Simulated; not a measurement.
## Al$_{3}$Cu$_{2}$: a changed input and its effect

System: Al$_{3}$Cu$_{2}$ (5 atoms in the cell).
Method of run A: DFT r2SCAN, scalar-relativistic, plane waves, PAW, no spin polarisation.

The structure derives from a Materials Project entry. Text and figures count atoms from 1; the logs count them from 0 in places.

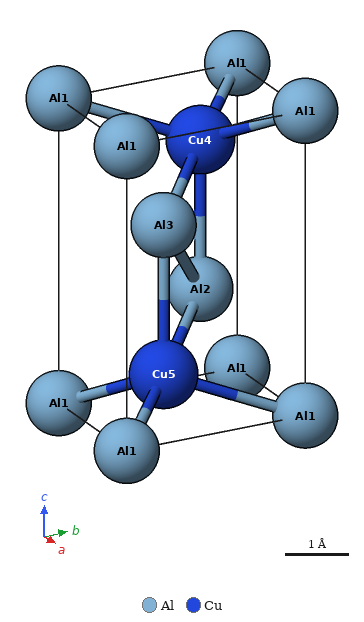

Fig. 1: The structure (ball-and-stick view of the cell of the calculation, seen slightly off an axis; atoms are numbered from 1 in the order of the input). An atom can appear more than once, as a periodic image.

### Input file, run A
```yaml
crystal:
  lattice:
    - [4.0919516368, 0.0, 0.0]
    - [-2.0459758184, 3.5437340685, 0.0]
    - [0.0, 0.0, 4.9927787]
  atoms:
    - { symbol: Al, position: [0.0, 0.0, 0.0] }
    - { symbol: Al, position: [0.33333333, 0.66666667, 0.34992535] }
    - { symbol: Al, position: [0.66666667, 0.33333333, 0.65007465] }
    - { symbol: Cu, position: [0.33333333, 0.66666667, 0.83951213] }
    - { symbol: Cu, position: [0.66666667, 0.33333333, 0.16048787] }
basis:
  ecutwfc: 500
kpoints:
  mp_grid: { grid: [6, 6, 4] }
hamiltonian:
  xc: r2scan
scf:
  occupations: { method: gaussian, width: 0.1 }
output:
  forces: true
  stress: true
  eigenvalues: true
```

Command:
```bash
dft run input.yaml --threads 1 --pin off --max-ram 2560MiB --backend cpu --events-out ev --progress --plain --runs-dir out
```

Hardware: 1 thread of Oxide Virtual Turin-like (Zen 5), 32 GiB of memory available, shared host.

### Output, shortened to warnings, some set-up lines, iterations and results (run A)
```
Basis set: ecut = 500 eV, 1861 PW (Γ), exchange–correlation on 120×120×160 points (64 copies of the dense FFT grid, shifted against one another)
Symmetry: 12 space group operations
k-points: 24 of 144
Initial density: superposition of atomic densities (neutral atoms: chi_scale 0, normalization atom), corrected by the library's trained network
[...]
SCF iter   1: F=—  HF=-14884.662374 eV  |F-HF|=—  |Δ(HF+E_count)|=         —  Δρ=2.40e-2  dr2=2.80e-1  dr2_τ=1.84e-2  ethr=1.77e-3  ⟨swp⟩=6.1  Hψ=3116  notcnv=0
SCF iter   2: F=—  HF=-14884.696874 eV  |F-HF|=—  |Δ(HF+E_count)|=   3.45e-2  Δρ=1.63e-2  dr2=9.76e-2  dr2_τ=1.61e-3  ethr=5.96e-4  ⟨swp⟩=2.2  Hψ=1321  notcnv=0  defer=27
SCF iter   3: F=—  HF=-14884.661486 eV  |F-HF|=—  |Δ(HF+E_count)|=   3.54e-2  Δρ=4.72e-3  dr2=1.74e-2  dr2_τ=5.92e-5  ethr=2.08e-4  ⟨swp⟩=2.1  Hψ=1131  notcnv=0  defer=27
SCF iter   4: F=—  HF=-14884.657176 eV  |F-HF|=—  |Δ(HF+E_count)|=   4.31e-3  Δρ=1.14e-3  dr2=8.25e-4  dr2_τ=1.11e-5  ethr=3.70e-5  ⟨swp⟩=1.0  Hψ=889  notcnv=0  defer=27
SCF iter   5: F=—  HF=-14884.657287 eV  |F-HF|=—  |Δ(HF+E_count)|=   1.10e-4  Δρ=5.49e-4  dr2=2.39e-4  dr2_τ=1.38e-6  ethr=1.76e-6  ⟨swp⟩=2.0  Hψ=944  notcnv=0  defer=27
SCF iter   6: F=—  HF=-14884.657231 eV  |F-HF|=—  |Δ(HF+E_count)|=   5.53e-5  Δρ=2.07e-4  dr2=3.03e-5  dr2_τ=1.34e-7  ethr=5.08e-7  ⟨swp⟩=2.2  Hψ=1037  notcnv=0  defer=27
SCF iter   7: F=—  HF=-14884.657232 eV  |F-HF|=—  |Δ(HF+E_count)|=   5.16e-7  Δρ=7.14e-5  dr2=2.44e-6  dr2_τ=6.63e-9  ethr=6.45e-8  ⟨swp⟩=2.2  Hψ=1003  notcnv=0  defer=27
SCF iter   8: F=-14884.657232 eV  HF=-14884.657232 eV  |F-HF|=1.27e-8  |Δ(HF+E_count)|=   8.06e-8  Δρ=7.25e-6  dr2=5.84e-8  dr2_τ=2.97e-10  ethr=2.13e-10  ⟨swp⟩=7.7  Hψ=3330  …
SCF 1 converged in 8 iterations: F = -14884.657232 eV  dr2 = 5.84e-8
SCF converged after 8 iterations
Free energy (F): -14884.657232 eV
Harris-Foulkes:  -14884.657232 eV  (|F-HF|=1.27e-8)
Internal energy: -14884.648165 eV  (E = F + TS)
E sigma→0 (E₀):  -14884.652698 eV
Entropy (-TS):   -0.009067 eV (-1.813 meV/atom)
Fermi energy:    11.302597 eV
--- Per-component energies (eV) ---
  E_band       = -983.361592
  E_kinetic    = 671.261915
  E_local      = -11628.006909  (includes V_loc(G=0)·N_el)
  E_nonlocal   = 806.226486
  E_hartree    = 5232.851385
  E_xc         = -281.027851
  E_vxc        = -348.731491  (∫ρ·V_xc dr)
  E_paw        = -4764.852630  (= ΣΔE_a)
  E_vpaw       = -972.583617  (= ΣTr[D̂ρ^β])
  E_aug_tail   = 0.000286  (compensation charges beyond the density's cutoff)
  E_vtau       = 22.747943  (kinetic-family band-sum trace: ∫τ·v_τ [+ j·A + Jᵃ·Aᵃ] dr)
  E_ewald      = -4920.318308
  E_core_change = -0.782540  (= ΣΔE_core)
  E_smearing   = -0.009067  (= −TS)
  E_closure    = 0.000000  (closes the sum)
  Σ components = -14884.657232   (vs F -14884.657232, Δ=0.00e0)
--- Forces (eV/Å), atoms counted from 1 ---
  atom   1  Al     0.00000000     0.00000000     0.00000000
  atom   2  Al     0.00000000    -0.00000000    -0.04771755
  atom   3  Al     0.00000000     0.00000000     0.04771755
  atom   4  Cu    -0.00000000    -0.00000000     0.02069513
  atom   5  Cu    -0.00000000     0.00000000    -0.02069513
  max |Σ_I F_I| component: 6.94e-18 eV/Å
--- Stress (GPa, compression-positive) ---
        0.056859       0.000000      -0.000000
        0.000000       0.056859      -0.000000
       -0.000000       0.000000       1.135062
  P = ⅓ Tr σ = 0.4163 GPa (4.163 kbar)
```

The input of run B differs as follows (lines with − go, lines with + come):
```diff
-  mp_grid: { grid: [6, 6, 4] }
+  mp_grid: { grid: [12, 12, 8] }
+  populations: true
+  write_density: true
+  write_potential: true
+  elf: true
+  volumetric_format: npy
```

How does run B compare with run A?

The free energy of run B is 3.5 meV per atom lower, which measures how much it depends on this numerical setting. The largest force goes from 0.048 to 0.017 eV/Å. The SCF takes 9 iterations against 8. The irreducible k-points go from 24 to 131. On the same kind of shared host run B took about 5 times as long.

### Output, shortened to warnings, some set-up lines, iterations and results (run B)
```
Basis set: ecut = 500 eV, 1861 PW (Γ), exchange–correlation on 120×120×160 points (64 copies of the dense FFT grid, shifted against one another)
Symmetry: 12 space group operations
k-points: 131 of 1152
Initial density: superposition of atomic densities (neutral atoms: chi_scale 0, normalization atom), corrected by the library's trained network
[...]
SCF iter   1: F=—  HF=-14884.683251 eV  |F-HF|=—  |Δ(HF+E_count)|=         —  Δρ=2.44e-2  dr2=2.90e-1  dr2_τ=1.83e-2  ethr=1.77e-3  ⟨swp⟩=6.3  Hψ=17201  notcnv=0
SCF iter   2: F=—  HF=-14884.715938 eV  |F-HF|=—  |Δ(HF+E_count)|=   3.27e-2  Δρ=1.66e-2  dr2=1.01e-1  dr2_τ=1.69e-3  ethr=6.17e-4  ⟨swp⟩=2.1  Hψ=7209  notcnv=0  defer=149
SCF iter   3: F=—  HF=-14884.679236 eV  |F-HF|=—  |Δ(HF+E_count)|=   3.67e-2  Δρ=4.81e-3  dr2=1.77e-2  dr2_τ=5.87e-5  ethr=2.15e-4  ⟨swp⟩=2.1  Hψ=6154  notcnv=0  defer=149
SCF iter   4: F=—  HF=-14884.674767 eV  |F-HF|=—  |Δ(HF+E_count)|=   4.47e-3  Δρ=1.15e-3  dr2=8.62e-4  dr2_τ=1.07e-5  ethr=3.76e-5  ⟨swp⟩=1.1  Hψ=4867  notcnv=0  defer=148
SCF iter   5: F=—  HF=-14884.674886 eV  |F-HF|=—  |Δ(HF+E_count)|=   1.18e-4  Δρ=5.57e-4  dr2=2.51e-4  dr2_τ=1.39e-6  ethr=1.83e-6  ⟨swp⟩=2.0  Hψ=5191  notcnv=0  defer=148
SCF iter   6: F=—  HF=-14884.674822 eV  |F-HF|=—  |Δ(HF+E_count)|=   6.41e-5  Δρ=2.20e-4  dr2=2.99e-5  dr2_τ=1.30e-7  ethr=5.34e-7  ⟨swp⟩=2.5  Hψ=5673  notcnv=0  defer=148
SCF iter   7: F=—  HF=-14884.674824 eV  |F-HF|=—  |Δ(HF+E_count)|=   2.68e-6  Δρ=6.79e-5  dr2=2.12e-6  dr2_τ=7.17e-9  ethr=6.37e-8  ⟨swp⟩=2.4  Hψ=5496  notcnv=0  defer=148
SCF iter   8: F=—  HF=-14884.674824 eV  |F-HF|=—  |Δ(HF+E_count)|=   1.14e-8  Δρ=1.12e-5  dr2=1.52e-7  dr2_τ=6.74e-10  ethr=4.51e-9  ⟨swp⟩=2.5  Hψ=5632  notcnv=0  defer=148
SCF iter   9: F=-14884.674824 eV  HF=-14884.674824 eV  |F-HF|=3.00e-9  |Δ(HF+E_count)|=   1.32e-9  Δρ=2.93e-6  dr2=1.22e-8  dr2_τ=5.13e-11  ethr=2.13e-10  ⟨swp⟩=12.1  …
SCF 1 converged in 9 iterations: F = -14884.674824 eV  dr2 = 1.22e-8
SCF converged after 9 iterations
Free energy (F): -14884.674824 eV
Harris-Foulkes:  -14884.674824 eV  (|F-HF|=3.00e-9)
Internal energy: -14884.668874 eV  (E = F + TS)
E sigma→0 (E₀):  -14884.671849 eV
Entropy (-TS):   -0.005950 eV (-1.190 meV/atom)
Fermi energy:    11.320155 eV
--- Per-component energies (eV) ---
  E_band       = -983.208576
  E_kinetic    = 671.266032
  E_local      = -11628.422771  (includes V_loc(G=0)·N_el)
  E_nonlocal   = 806.436250
  E_hartree    = 5233.166157
  E_xc         = -281.008521
  E_vxc        = -348.719193  (∫ρ·V_xc dr)
  E_paw        = -4765.005459  (= ΣΔE_a)
  E_vpaw       = -972.865927  (= ΣTr[D̂ρ^β])
  E_aug_tail   = 0.000286  (compensation charges beyond the density's cutoff)
  E_vtau       = 22.757857  (kinetic-family band-sum trace: ∫τ·v_τ [+ j·A + Jᵃ·Aᵃ] dr)
  E_ewald      = -4920.318308
  E_core_change = -0.782540  (= ΣΔE_core)
  E_smearing   = -0.005950  (= −TS)
  E_closure    = -0.000000  (closes the sum)
  Σ components = -14884.674824   (vs F -14884.674824, Δ=0.00e0)
--- Forces (eV/Å), atoms counted from 1 ---
  atom   1  Al    -0.00000000     0.00000000     0.00000000
  atom   2  Al     0.00000000    -0.00000000     0.00208113
  atom   3  Al    -0.00000000     0.00000000    -0.00208113
  atom   4  Cu    -0.00000000    -0.00000000     0.01710552
  atom   5  Cu     0.00000000     0.00000000    -0.01710552
  max |Σ_I F_I| component: 4.63e-18 eV/Å
--- Stress (GPa, compression-positive) ---
        0.704329       0.000000      -0.000000
        0.000000       0.704329      -0.000000
       -0.000000       0.000000       0.086591
  P = ⅓ Tr σ = 0.4984 GPa (4.984 kbar)
--- Löwdin populations: 5 sites ---
  site symbol       q [e]
     0     Al      3.4347
     1     Al      3.2951
     2     Al      3.2951
     3     Cu     18.2978
     4     Cu     18.2978
  spilling = 0.008077 (of n_electrons = 47.000000)
```

### The two runs side by side

| quantity | run A | run B |
| --- | --- | --- |
| outcome | converged | converged |
| free energy per atom (eV) | −2976.9314 | −2976.9350 |
| energy per atom, smearing taken to zero (eV) | −2976.9305 | −2976.9344 |
| gap on the mesh (eV) | 0.00 | 0.00 |
| pressure (GPa) | 0.42 | 0.50 |
| largest force (eV/Å) | 0.048 | 0.017 |
| SCF iterations | 8 | 9 |
| irreducible k-points | 24 | 131 |
| plane waves at Γ | 1861 | 1861 |
| wall time (shared host) | 6.8 s | 34 s |
